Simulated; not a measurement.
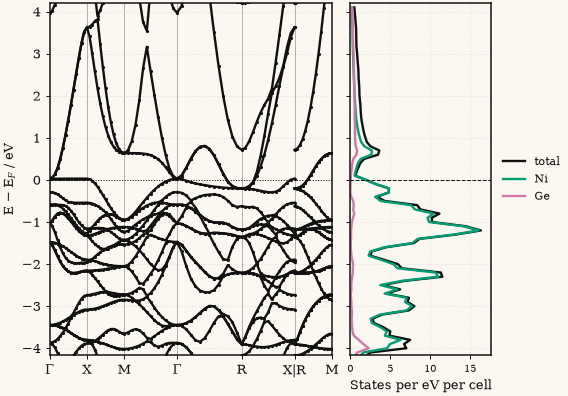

Band structure and density of states. Energies are counted from the Fermi level. The partial curves are projected on Löwdin-orthogonalised atomic shells.

**Which Bravais lattice do the labels of the path belong to?**

A simple cubic lattice: the path Γ–X–M–Γ–R–X|R–M runs through the special points of its Brillouin zone.

System: Ni₃Ge, space group Pm-3m, 4 atoms in the cell.

Space group Pm-3m (No. 221). a = 3.525 Å, b = 3.525 Å, c = 3.525 Å, α = 90.00°, β = 90.00°, γ = 90.00°
| atom | site | symmetry | x | y | z |
| --- | --- | --- | --- | --- | --- |
| Ni | 3c | 4/mm.m | 0.5000 | 0.0000 | 0.5000 |
| Ge | 1a | m-3m | 0.0000 | 0.0000 | 0.0000 |

DFT PBEsol, scalar-relativistic, plane waves, PAW, no spin polarisation, 12×12×12 k mesh, 420 eV cutoff, Gaussian smearing of 0.1 eV.

**Does this material conduct, going by its bands?**

A metal: bands cross the Fermi level along this path.

The run has no spin polarisation, so a magnetic state may lie lower.

Run time: a run of the PBEsol single point behind this (4 atoms in its input) needed 88 s of wall time on one thread of Arm Neoverse N1, with a peak memory of 0.48 GiB. The host was shared, so the time is rough. The program was a development build.
